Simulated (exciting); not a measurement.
## TiC: 7 runs along one coordinate

System: TiC (Fm-3m, 2 atoms in the cell).
Method: Kohn-Sham DFT of a periodic cell, PBEsol, all-electron LAPW+lo, shipped species files, no spin polarisation (exciting sodium).

The 7 runs differ only in the geometry, by an even scaling of the cell at fixed fractional positions. The structure derives from a Materials Project entry.

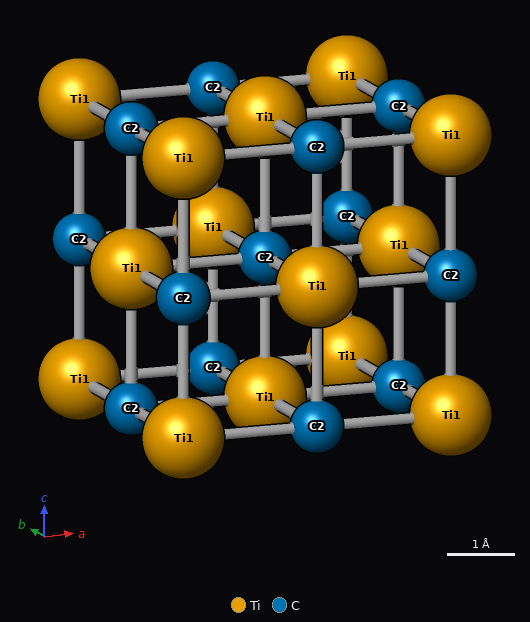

Figure 1. The structure of run 4 (ball-and-stick view of the cell 4 times as large as that of the calculation, set on its symmetry axes, seen slightly off an axis; atoms are numbered from 1 in the order of the input). An atom can appear more than once, as a periodic image.

**Input of run 4**
```
<input>
  <title>TiC</title>
  <structure speciespath="./" tshift="false">
    <crystal scale="1">
      <basevect>0.000000000000 4.092615477534 4.092615477534</basevect>
      <basevect>4.092615477534 0.000000000000 4.092615477534</basevect>
      <basevect>4.092615477534 4.092615477534 0.000000000000</basevect>
    </crystal>
    <species speciesfile="Ti.xml" rmt="2">
      <atom coord="0.000000000000 0.000000000000 0.000000000000"/>
    </species>
    <species speciesfile="C.xml" rmt="1.45">
      <atom coord="0.500000000000 0.500000000000 0.500000000000"/>
    </species>
  </structure>
  <groundstate do="fromscratch" ngridk="11 11 11" rgkmax="7.5" gmaxvr="14" lmaxapw="10" lmaxmat="10" lmaxvr="8" xctype="GGA_PBE_SOL" stype="Fermi Dirac" swidth="0.00183747" nempty="14" ValenceRelativity="iora*" epsengy="1e-05" epspot="1e-05" maxscl="60" tforce="true" outputlevel="normal"/>
</input>
```

Command:
```bash
OMP_NUM_THREADS=1 exciting_smp
```

Lattice vectors (Å) and fractional positions of run 4:
```
   0.000000    2.165719    2.165719
   2.165719    0.000000    2.165719
   2.165719    2.165719    0.000000
Ti  0.000000  0.000000  0.000000
C   0.500000  0.500000  0.500000
```

Run 2 has the same physical settings and fractional positions; its lattice vectors (Å) are:
```
   0.000000    2.136449    2.136449
   2.136449    0.000000    2.136449
   2.136449    2.136449    0.000000
```

**Results, with one run withheld**

| run | volume per atom (Å³) | free energy per atom, from the lowest run given (meV) |
| --- | --- | --- |
| 1 | 9.548 | 10.61 |
| 2 | 9.752 | ? |
| 3 | 9.955 | 0.00 |
| 4 | 10.158 | 5.26 |
| 5 | 10.361 | 16.59 |
| 6 | 10.564 | 33.49 |
| 7 | 10.767 | 55.30 |

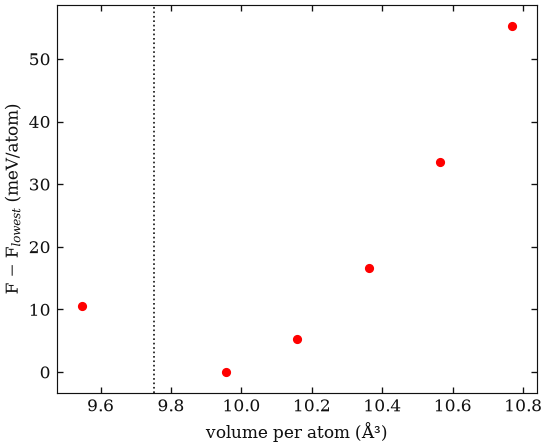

Figure 2. Free energy per atom of the runs given; the dotted line marks run 2.

Estimate the energy of run 2 from the others.

A cubic polynomial in V^(−2/3) (the Birch–Murnaghan form), fitted to the 6 runs given, misses them by at most 0.02 meV per atom. With x = V^(−2/3) − 0.21245 Å⁻², it reads F = 7.7079 − 3556.5 x + 3.9521e+05 x² + 52839 x³ (meV per atom). At run 2 it gives 1.52 meV per atom, and the run itself gives 1.56. The fit has its minimum at 9.896 Å³ per atom, where V d²F/dV² gives 268 GPa: the bulk modulus at this level, since symmetry fixes the shape and the positions.

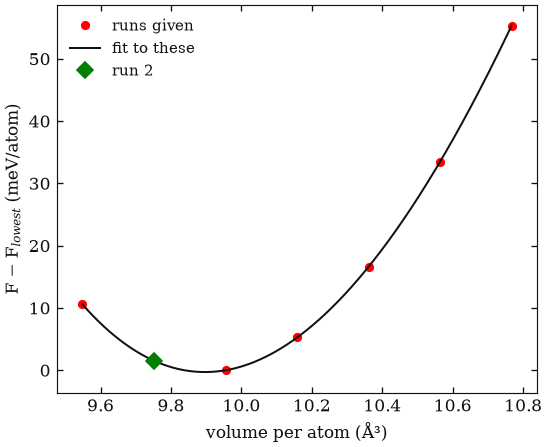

Figure 3. The fit and the withheld run.

**Some lines of the output (run 2)**
```
[...]
 Absolute change in total energy   (target) :  0.395248E-04  ( 0.100000E-04)
 Total energy                               :      -890.88693113
 Fermi energy                               :         0.42376796
 DOS at Fermi energy (states/Ha/cell)       :         7.59555661
 Absolute change in total energy   (target) :  0.343569E-04  ( 0.100000E-04)
 Total energy                               :      -890.88692129
 Fermi energy                               :         0.42376797
 DOS at Fermi energy (states/Ha/cell)       :         7.59552837
 Absolute change in total energy   (target) :  0.984194E-05  ( 0.100000E-04)
 Total energy                               :      -890.88692134
 DOS at Fermi energy (states/Ha/cell)       :         7.59552682
 Absolute change in total energy   (target) :  0.542946E-07  ( 0.100000E-04)
 Total energy                               :      -890.88692142
 DOS at Fermi energy (states/Ha/cell)       :         7.59552616
```

Wall times with 2 atoms in the input: PBEsol equation of state (6 runs), 97 s to 2.1 min each; PBEsol single point, 1.9 min. They ran on one thread of Intel Xeon Platinum 8488C (Sapphire Rapids). Each time covers all that its run computed. The hosts were shared with other jobs, which can slow a run.
